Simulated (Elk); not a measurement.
## Energy of Ge along an even scaling of the cell

System: Ge (I4₁/amd, 2 atoms in the cell).
Method: Kohn-Sham DFT of a periodic cell, LDA, APW+lo converged, no spin polarisation (Elk 11.2.3 (patched build)).

The 7 runs differ only in the geometry, by an even scaling of the cell at fixed fractional positions. The structure derives from a Materials Project entry.

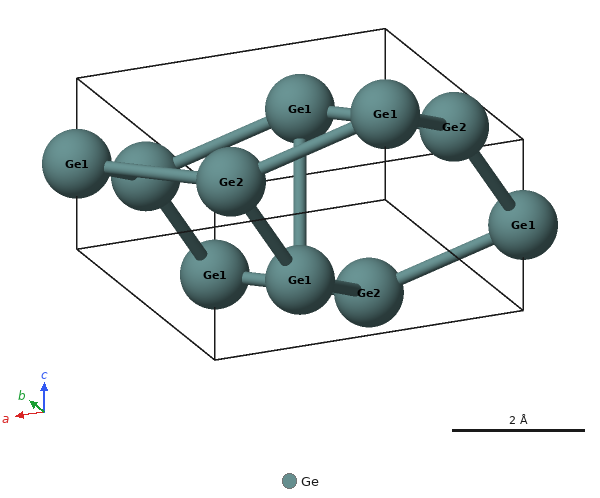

Figure 1. The structure of run 4 (ball-and-stick view of the cell 2 times as large as that of the calculation, set on its symmetry axes, seen at an oblique angle; atoms are numbered from 1 in the order of the input). An atom can appear more than once, as a periodic image.

## Input of run 4
```
tasks
  0

xctype
  3

rgkmax
  10.0

gmaxvr
  20.0

lmaxapw
  10

lmaxo
  10

nrmtscf
  1.5

nxlo
  2

lorbcnd
  .true.

nempty
  8

epspot
  1e-06

epsengy
  1e-05

maxscl
  120

stype
  3

swidth
  0.001837466

tforce
  .true.

sppath
  './'

avec
  -4.86508047957 4.86508047957 2.64072717874
  4.86508047957 -4.86508047957 2.64072717874
  4.86508047957 4.86508047957 -2.64072717874

atoms
  1
  'Ge.in'
  2
  0.5000000000 0.5000000000 0.0000000000   0.000 0.000 0.000
  0.2500000000 0.7500000000 0.5000000000   0.000 0.000 0.000

ngridk
  11 11 11
```

Command:
```bash
OMP_NUM_THREADS=2 elk
```

Run 2 differs from it as follows:
```diff
-  -4.86508047957 4.86508047957 2.64072717874
-  4.86508047957 -4.86508047957 2.64072717874
-  4.86508047957 4.86508047957 -2.64072717874
+  -4.79932808854 4.79932808854 2.60503730130
+  4.79932808854 -4.79932808854 2.60503730130
+  4.79932808854 4.79932808854 -2.60503730130
```

## Results, with one run withheld

```tsv
run	volume per atom (Å³)	free energy per atom, from the lowest run given (meV)
1	17.413	3.77
2	17.783	?
3	18.154	0.00
4	18.524	3.89
5	18.895	11.11
6	19.265	21.31
7	19.636	34.19
```

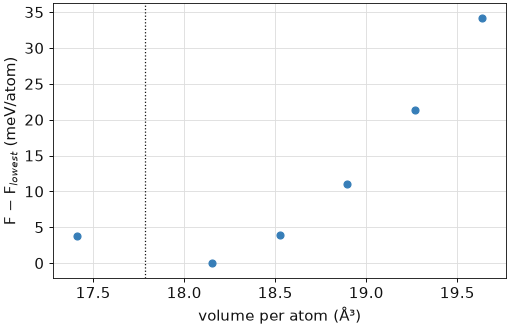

Figure 2. Free energy per atom of the runs given; the dotted line marks run 2.

Fit the runs given and predict run 2.

A cubic polynomial in V^(−2/3) (the Birch–Murnaghan form), fitted to the 6 runs given, misses them by at most 0.01 meV per atom. With x = V^(−2/3) − 0.14233 Å⁻², it reads F = 5.5102 − 3439.1 x + 4.8288e+05 x² + 5.5467e+05 x³ (meV per atom). At run 2 it gives −0.18 meV per atom, and the run itself gives −0.17. The fit has its minimum at 17.950 Å³ per atom, where V d²F/dV² gives 82.5 GPa. Cell shape and fractional positions are held, so this is the stiffness under even scaling; the relaxed bulk modulus wasn't computed.

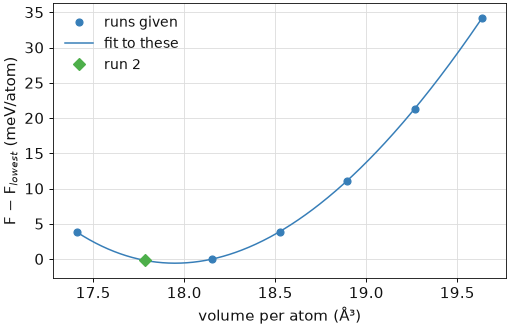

Figure 3. The fit and the withheld run.

## End of the output (run 2)
```
[...]



Charges :
 core                        :    36.00000000
 valence                     :    28.00000000
 interstitial                :    3.107802771
 muffin-tins (core leakage)
  species : 1 (Ge)
   atom 1                    :    30.44609861     (  0.4324726264E-03)
   atom 2                    :    30.44609861     (  0.4324726264E-03)
 total in muffin-tins        :    60.89219723
 total calculated charge     :    63.99913504
 total charge                :    64.00000000
 error                       :   0.8649614685E-03

┌──────────────────────────────┐
│ Self-consistent loop stopped │
└──────────────────────────────┘

Warning : core states of species 1 leak from the muffin-tin :   0.4324726264E-03

Wrote STATE.OUT

Forces :
 species :    1 (Ge)
  atom :    1
   Hellmann-Feynman          :    -0.00000000    0.00000000   -0.00000000
   IBS                       :     0.00000000   -0.00000000    0.00000000
   total force               :    -0.00000000    0.00000000   -0.00000000
   total magnitude           :     0.00000000
  atom :    2
   Hellmann-Feynman          :     0.00000000   -0.00000000    0.00000000
   IBS                       :    -0.00000000    0.00000000   -0.00000000
   total force               :     0.00000000   -0.00000000    0.00000000
   total magnitude           :     0.00000000
```

The program warns: core states of species 1 leak from the muffin-tin.

Cost: 7 timed runs behind this (LDA equation of state; inputs of 2 atoms) took 2.7 to 2.9 min of wall time each (median 2.8 min), on 2 threads of Arm Neoverse V1. The hosts were shared with other jobs.
